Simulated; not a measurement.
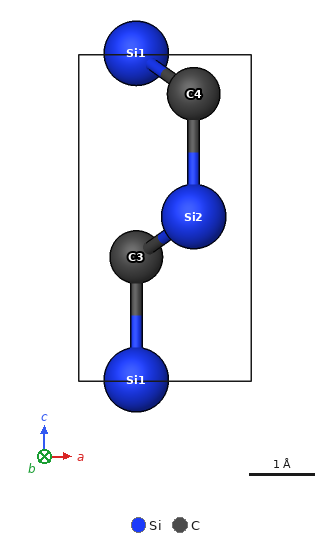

Fig. 1: The structure (ball-and-stick view of the cell of the calculation, along the b axis; atoms are numbered from 1 in the order of the input). An atom can appear more than once, as a periodic image. Near neighbours in the periodic cell (some may lie outside the picture): Si has 4 C at 1.88 to 1.90 Å; C has 4 Si at 1.88 to 1.90 Å.

## SiC: a changed input and its effect

System: SiC (4 atoms in the cell).
Method of run 1: DFT, r2SCAN, plane waves, PAW, spin-polarised.

The structure derives from an entry of the Crystallography Open Database. Text and figures count atoms from 1; the logs count them from 0 in places.

Input file, run 1:
```yaml
crystal:
  lattice:
    - [3.075527879769, 0.0, 0.0]
    - [-1.537763939884, 2.663485273927, 0.0]
    - [0.0, 0.0, 5.0473895487]
  atoms:
    - { symbol: Si, position: [0.3333333333333, 0.6666666666667, 0.0045711878] }
    - { symbol: Si, position: [0.6666666666667, 0.3333333333333, 0.5045711878] }
    - { symbol: C, position: [0.3333333333333, 0.6666666666667, 0.3804288122] }
    - { symbol: C, position: [0.6666666666667, 0.3333333333333, 0.8804288122] }
basis:
  ecutwfc: 500
  ecutrho_ratio: 4
kpoints:
  mp_grid: { grid: [8, 8, 6] }
hamiltonian:
  xc: r2scan
scf:
  occupations: { method: gaussian, width: 0.05 }
output:
  forces: true
  stress: true
magnetization:
  spin_polarized: true
```

Launched with:
```bash
dft run input.yaml --threads 4 --pin off --max-ram 7168MiB --backend cpu --events-out ev --progress --plain --runs-dir out
```

Hardware: 4 threads of Arm Neoverse V2, 24 GiB of memory available, shared host.

Output, shortened to warnings, some set-up lines, iterations and results (run 1):
```
Basis set: ecut = 500 eV, 1099 PW (Γ), exchange–correlation on 96×96×160 points (64 copies of the dense FFT grid, shifted against one another)
Symmetry: 12 space group operations
k-points: 40 of 384 (time reversal used)
Initial density: superposition of atomic densities (chi_scale 0.1, normalization cell, long waves kept (reshape's long-wave potential 0.00 eV rms))
[...]
SCF iter   1: F=—  HF=-1784.758479 eV  |F-HF|=—  |Δ(HF+E_count)|=         —  Δρ=6.74e-2 (↑6.74e-2 ↓6.74e-2)  dr2=9.15e0  dr2_τ=2.72e-1  dr2_m=0.00e0  M=0.000 μB ∫|m|=0.000 μB …
SCF iter   2: F=—  HF=-1782.654667 eV  |F-HF|=—  |Δ(HF+E_count)|=    2.10e0  Δρ=2.87e-2 (↑2.87e-2 ↓2.87e-2)  dr2=1.38e0  dr2_τ=3.34e-2  dr2_m=0.00e0  M=0.000 μB ∫|m|=0.000 μB …
SCF iter   3: F=—  HF=-1782.592996 eV  |F-HF|=—  |Δ(HF+E_count)|=   6.17e-2  Δρ=1.17e-2 (↑1.17e-2 ↓1.17e-2)  dr2=1.19e-1  dr2_τ=1.02e-3  dr2_m=1.95e-5  M=0.015 μB ∫|m|=0.015 …
SCF iter   4: F=—  HF=-1782.614623 eV  |F-HF|=—  |Δ(HF+E_count)|=         —  Δρ=1.17e-2 (↑1.17e-2 ↓1.17e-2)  dr2=1.22e-1  dr2_τ=1.06e-3  dr2_m=1.70e-5  M=0.000 μB ∫|m|=0.002 …
SCF iter   5: F=—  HF=-1782.635682 eV  |F-HF|=—  |Δ(HF+E_count)|=         —  Δρ=7.30e-3 (↑7.30e-3 ↓7.30e-3)  dr2=4.45e-2  dr2_τ=2.85e-4  dr2_m=0.00e0  M=0.000 μB ∫|m|=0.000 …
SCF iter   6: F=—  HF=-1782.644491 eV  |F-HF|=—  |Δ(HF+E_count)|=   8.81e-3  Δρ=4.50e-3 (↑4.50e-3 ↓4.50e-3)  dr2=1.65e-2  dr2_τ=1.04e-4  dr2_m=0.00e0  M=0.000 μB ∫|m|=0.000 …
SCF iter   7: F=—  HF=-1782.650798 eV  |F-HF|=—  |Δ(HF+E_count)|=   6.31e-3  Δρ=1.51e-4 (↑1.51e-4 ↓1.51e-4)  dr2=1.92e-5  dr2_τ=1.95e-7  dr2_m=0.00e0  M=0.000 μB ∫|m|=0.000 …
SCF iter   8: F=—  HF=-1782.650819 eV  |F-HF|=—  |Δ(HF+E_count)|=   2.06e-5  Δρ=5.15e-5 (↑5.15e-5 ↓5.15e-5)  dr2=4.14e-6  dr2_τ=1.44e-7  dr2_m=0.00e0  M=0.000 μB ∫|m|=0.000 …
SCF iter   9: F=—  HF=-1782.650818 eV  |F-HF|=—  |Δ(HF+E_count)|=   9.72e-7  Δρ=1.43e-5 (↑1.43e-5 ↓1.43e-5)  dr2=1.87e-7  dr2_τ=4.54e-9  dr2_m=0.00e0  M=0.000 μB ∫|m|=0.000 …
SCF iter  10: F=-1782.650818 eV  HF=-1782.650818 eV  |F-HF|=6.09e-9  |Δ(HF+E_count)|=   9.97e-8  Δρ=2.95e-6 (↑2.95e-6 ↓2.95e-6)  dr2=5.58e-9  dr2_τ=5.26e-11  dr2_m=0.00e0  …
SCF 1 converged in 10 iterations: F = -1782.650818 eV  dr2 = 5.58e-9
SCF converged after 10 iterations
Magnetization: 0.0000 μB (8.0000 up, 8.0000 down)
Absolute magnetization: 0.0000 μB (∫|ρ↑−ρ↓|)
Spin contamination: 0.0000 ħ² per cell (⟨S²⟩ above its minimum at these occupations)
Per-site moments (μB) at R_I (Å): [(0.0, 0.7767253912511094), (0.0, 0.7767253912511093), (0.0, 0.7767253912511093), (0.0, 0.7767253912511094)]
Free energy (F): -1782.650818 eV
Harris-Foulkes:  -1782.650818 eV  (|F-HF|=6.09e-9)
Internal energy: -1782.650818 eV  (E = F + TS)
E sigma→0 (E₀):  -1782.650818 eV
Fermi energy:    10.980457 eV
--- Per-component energies (eV) ---
  E_band       = 51.185219
  E_kinetic    = 272.236359
  E_local      = -208.972671  (includes V_loc(G=0)·N_el)
  E_nonlocal   = 100.680502
  E_hartree    = 65.877143
  E_xc         = -202.784988
  E_vxc        = -237.380042  (∫ρ·V_xc dr)
  E_paw        = -1240.570046  (= ΣΔE_a)
  E_vpaw       = -18.274980  (= ΣTr[D̂ρ^β])
  E_aug_tail   = 0.000016  (compensation charges beyond the density's cutoff)
  E_vtau       = 11.142290  (kinetic-family band-sum trace: ∫τ·v_τ [+ j·A + Jᵃ·Aᵃ] dr)
  E_ewald      = -568.914719
  E_core_change = -0.202413  (= ΣΔE_core)
  E_smearing   = -0.000000  (= −TS)
  E_closure    = -0.000000  (closes the sum)
  Σ components = -1782.650818   (vs F -1782.650818, Δ=0.00e0)
--- Forces (eV/Å), atoms counted from 1 ---
  atom   1  Si     0.00000000    -0.00000000     0.00240542
  atom   2  Si    -0.00000000     0.00000000     0.00240542
  atom   3  C      0.00000000    -0.00000000    -0.00241100
  atom   4  C     -0.00000000     0.00000000    -0.00241100
  max |Σ_I F_I| component: 1.12e-5 eV/Å
--- Stress (GPa, compression-positive) ---
       -0.020706       0.000000       0.000000
        0.000000      -0.020706      -0.000000
        0.000000      -0.000000       0.065151
  P = ⅓ Tr σ = 0.0079 GPa (0.079 kbar)
```

The input of run 2 differs as follows (lines with − go, lines with + come):
```diff
+  max_iter: 80
+  initial_magnetization: 1
```

What does this change do to the results?

The energy is the same within 0.01 meV per atom. The SCF takes 17 iterations against 10.

Output, shortened to warnings, some set-up lines, iterations and results (run 2):
```
WARN: the starting moments were not kept: the SCF closed with an absolute magnetisation of 2.1e-6 μB, where they sum to 1 μB in size (4 sites). That is at most 0.1 of that sum. Measured as dr2_m measures the in/out step, that magnetisation stands 4.6e-13 eV from none, at or under the dr2_threshold of 1.0e-7 eV: it is no larger than a step whose dr2_m would equal this threshold. The system may …
Basis set: ecut = 500 eV, 1099 PW (Γ), exchange–correlation on 96×96×160 points (64 copies of the dense FFT grid, shifted against one another)
Symmetry: 12 space group operations
k-points: 40 of 384 (time reversal used)
Initial density: superposition of atomic densities (chi_scale 0.1, normalization cell)
[...]
SCF iter   1: F=—  HF=-1782.347651 eV  |F-HF|=—  |Δ(HF+E_count)|=         —  Δρ=6.59e-2 (↑6.59e-2 ↓6.26e-2)  dr2=8.24e0  dr2_τ=2.43e-1  dr2_m=5.37e-3  M=1.000 μB ∫|m|=1.000 …
SCF iter   2: F=—  HF=-1783.659728 eV  |F-HF|=—  |Δ(HF+E_count)|=         —  Δρ=5.72e-2 (↑4.63e-2 ↓5.72e-2)  dr2=5.18e0  dr2_τ=1.54e-2  dr2_m=6.58e-2  M=0.000 μB ∫|m|=0.078 …
SCF iter   3: F=—  HF=-1782.557879 eV  |F-HF|=—  |Δ(HF+E_count)|=    1.10e0  Δρ=2.83e-2 (↑2.22e-2 ↓2.83e-2)  dr2=9.09e-1  dr2_τ=1.66e-2  dr2_m=3.59e-2  M=0.000 μB ∫|m|=0.052 …
SCF iter   4: F=—  HF=-1782.579848 eV  |F-HF|=—  |Δ(HF+E_count)|=   2.20e-2  Δρ=1.40e-2 (↑1.40e-2 ↓1.29e-2)  dr2=1.16e-1  dr2_τ=4.07e-3  dr2_m=1.79e-2  M=0.000 μB ∫|m|=0.038 …
SCF iter   5: F=—  HF=-1782.635029 eV  |F-HF|=—  |Δ(HF+E_count)|=   5.52e-2  Δρ=5.18e-3 (↑5.18e-3 ↓4.41e-3)  dr2=9.10e-4  dr2_τ=2.88e-5  dr2_m=8.44e-3  M=0.000 μB ∫|m|=0.028 …
[... 8 lines ...]
SCF iter  14: F=—  HF=-1782.650818 eV  |F-HF|=—  |Δ(HF+E_count)|=   4.40e-8  Δρ=1.40e-6 (↑1.35e-6 ↓1.40e-6)  dr2=4.21e-10  dr2_τ=5.36e-12  dr2_m=6.20e-10  M=0.000 μB …
SCF iter  15: F=—  HF=-1782.650818 eV  |F-HF|=—  |Δ(HF+E_count)|=   2.89e-9  Δρ=4.38e-7 (↑4.38e-7 ↓3.99e-7)  dr2=8.16e-12  dr2_τ=1.02e-12  dr2_m=6.43e-11  M=0.000 μB …
SCF iter  16: F=—  HF=-1782.650818 eV  |F-HF|=—  |Δ(HF+E_count)|=  1.78e-10  Δρ=2.35e-7 (↑1.93e-7 ↓2.35e-7)  dr2=3.90e-12  dr2_τ=2.71e-13  dr2_m=1.68e-11  M=0.000 μB …
SCF iter  17: F=-1782.650818 eV  HF=-1782.650818 eV  |F-HF|=2.73e-12  |Δ(HF+E_count)|=  6.80e-11  Δρ=6.73e-8 (↑6.09e-8 ↓6.73e-8)  dr2=5.45e-13  dr2_τ=1.58e-14  dr2_m=1.45e-12 …
SCF 1 converged in 17 iterations: F = -1782.650818 eV  dr2 = 5.45e-13
WARN: the starting moments were not kept: the SCF closed with an absolute magnetisation of 2.1e-6 μB, where they sum to 1 μB in size (4 sites). That is at most 0.1 of that sum. Measured as dr2_m measures the in/out step, that magnetisation stands 4.6e-13 eV from none, at or under the dr2_threshold …
this state was not tested for a lower state beside it, because the mixer in use, unlike msr1, does not test its closes by its own steps (another_mixer; see scf.mixing.algorithm and scf.lower_state_search)
SCF converged after 17 iterations
Magnetization: 0.0000 μB (8.0000 up, 8.0000 down)
Absolute magnetization: 0.0000 μB (∫|ρ↑−ρ↓|, with the PAW one-centre terms)
Spin contamination: 0.0000 ħ² per cell (⟨S²⟩ above its minimum at these occupations)
Per-site moments (μB) at R_I (Å): [(-4.2590437692824614e-8, 0.7767253912511094), (-4.259043772808751e-8, 0.7767253912511093), (2.0929602240039327e-7, 0.7767253912511093), (2.0929602237249616e-7, 0.7767253912511094)]
Free energy (F): -1782.650818 eV
Harris-Foulkes:  -1782.650818 eV  (|F-HF|=2.73e-12)
Internal energy: -1782.650818 eV  (E = F + TS)
E sigma→0 (E₀):  -1782.650818 eV
Fermi energy:    10.980475 eV
--- Per-component energies (eV) ---
  E_band       = 51.185498
  E_kinetic    = 272.236073
[...]
```

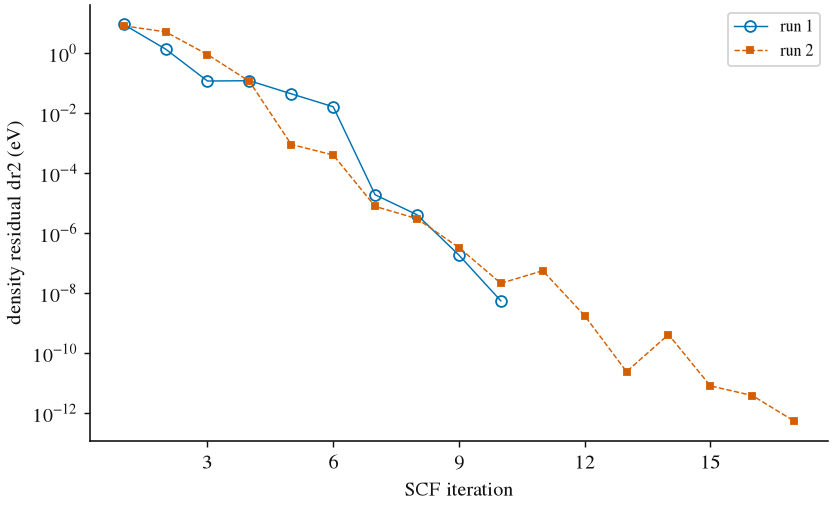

Fig. 2: Convergence of the two runs: density residual dr2 against the SCF iteration. Run 1 takes 10 iterations in all, and run 2 takes 17.

The two runs side by side:

```tsv
quantity	run 1	run 2
outcome	converged	converged
free energy per atom (eV)	−445.6627	−445.6627
net moment of the cell (μB)	0.00	0.00
absolute moment of the cell (μB)	0.00	0.00
pressure (GPa)	0.01	0.01
largest force (eV/Å)	0.002	0.002
SCF iterations	10	17
irreducible k-points	40	40
plane waves at Γ	1099	1099
wall time (shared host)	2 s	4.6 s
```

For run 1: Warnings: spin is on but no starting moments are given. For run 2: The input was spoiled on purpose: a spin that needn't suit the system (`magnetization`). It hardly changed the energy here: the run converged to that of the sound run within 1 meV per atom. Warnings: starting moments were lost or changed; no lower state was ruled out.
